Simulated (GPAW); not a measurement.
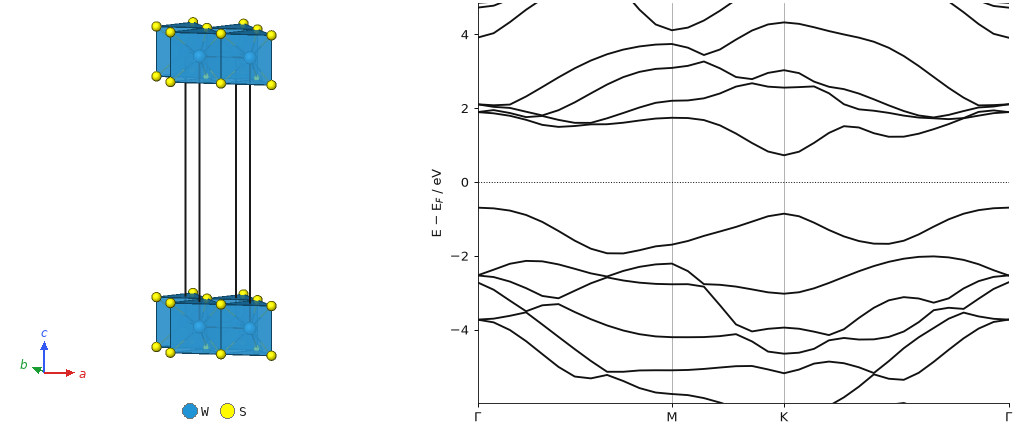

Band structure of a single 1H layer of WS₂, 3 atoms in the cell, beside the structure. Computed with GPAW: PBEsol, PAW data sets generated in the run's folder for this functional, no spin polarisation, no spin-orbit coupling, 6×6×1 k mesh, 600 eV cutoff, Fermi-Dirac smearing of 0.05 eV. Energies are counted from the Fermi level.

A semiconductor. The gap along this path is 1.42 eV and indirect, from the valence-band top at Γ to the conduction-band bottom at K; the smallest direct gap is 1.58 eV, at K. The top valence level at Γ is a single band, not degenerate (spin aside). The top valence band spans 1.2 eV and the lowest conduction band 1.2 eV. The direct gaps are 1.58 eV at K, 3.44 eV at M and 2.59 eV at Γ.

Spin-orbit coupling is left out, which matters for W. The cell is under a strain of +2 % (biaxial xy). The measured monolayer has a direct gap at K; the cell width and spin-orbit coupling decide how near Γ comes to the top. LDA, GGA and most meta-GGA functionals understate gaps.

Run time: the PBEsol band structure behind this (3 atoms in its input) took 65 s on one thread of AMD EPYC 9R45 (Zen 5). The host was shared with other jobs, which can slow a run.
